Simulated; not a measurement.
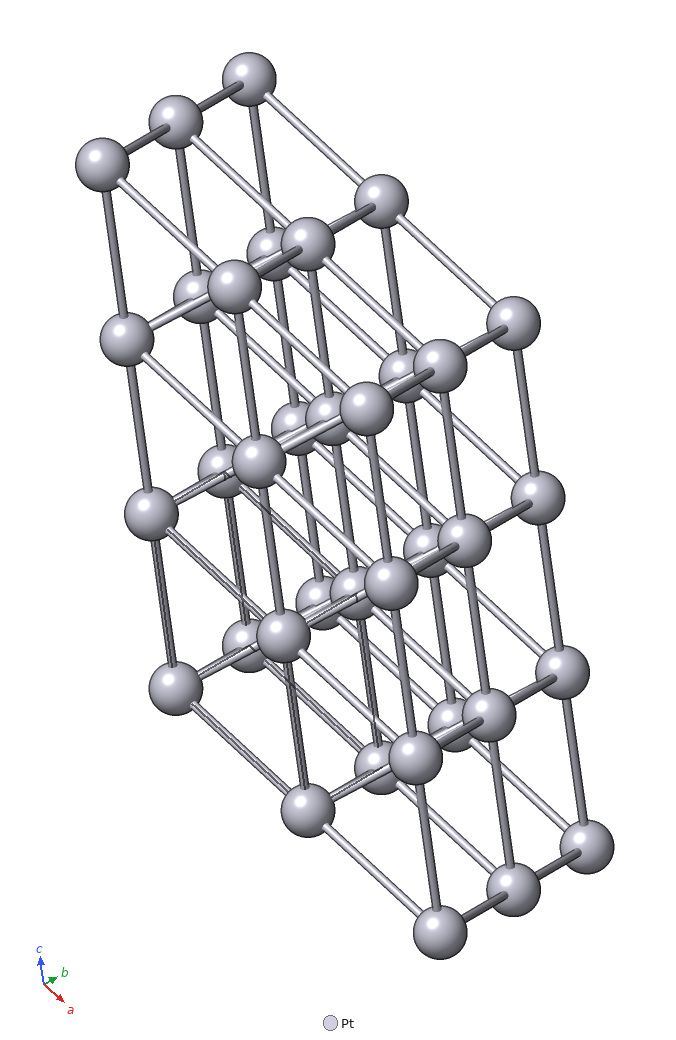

View slightly off an axis, drawn as a ball-and-stick model. The solid box is one simulation cell, and 2×2×3 cells are shown.

Input
```yaml
crystal:
  lattice:
    - [-1.6317466, 1.6317466, 1.6317466]
    - [1.6317466, -1.6317466, 1.6317466]
    - [1.6317466, 1.6317466, -1.6317466]
  atoms:
    - { symbol: Pt, position: [0.0, 0.0, 0.0] }
basis:
  ecutwfc: 500
kpoints:
  mp_grid: { grid: [22, 22, 22] }
hamiltonian:
  xc: r2scan
scf:
  occupations: { method: gaussian, width: 0.15 }
output:
  forces: true
  stress: true
  eigenvalues: true
```
Run as:
```sh
dft run input.yaml --threads 1 --pin off --max-ram 2560MiB --backend cpu --events-out ev --progress --plain --runs-dir out
```

Calculation details: DFT r2SCAN, scalar-relativistic, plane waves, PAW; a basis cut at 500 eV, k-points on a 22×22×22 grid, Gaussian smearing of 0.15 eV, no spin polarisation.

Question: How large a gap does the method give, if there is one?

Answer: No gap: in this calculation bands cross the Fermi level.

Question: Would the cell expand or shrink if it could?

Answer: The computed pressure is -21.8 GPa (stretched: it would shrink).

The cell started as a structure listed in the Materials Project. The cell was then strained or its atoms displaced on purpose. It went into a calculation with the program.

At this level of theory the run's own cell isn't at rest (stretched, at -22 GPa), so its distances can differ from those at equilibrium, the more so the softer the solid.

The r2SCAN single point behind this took 10 s (wall time) on one thread of Arm Neoverse V1, with a peak memory of 0.41 GiB. The host was shared with other jobs. The program was a development build.
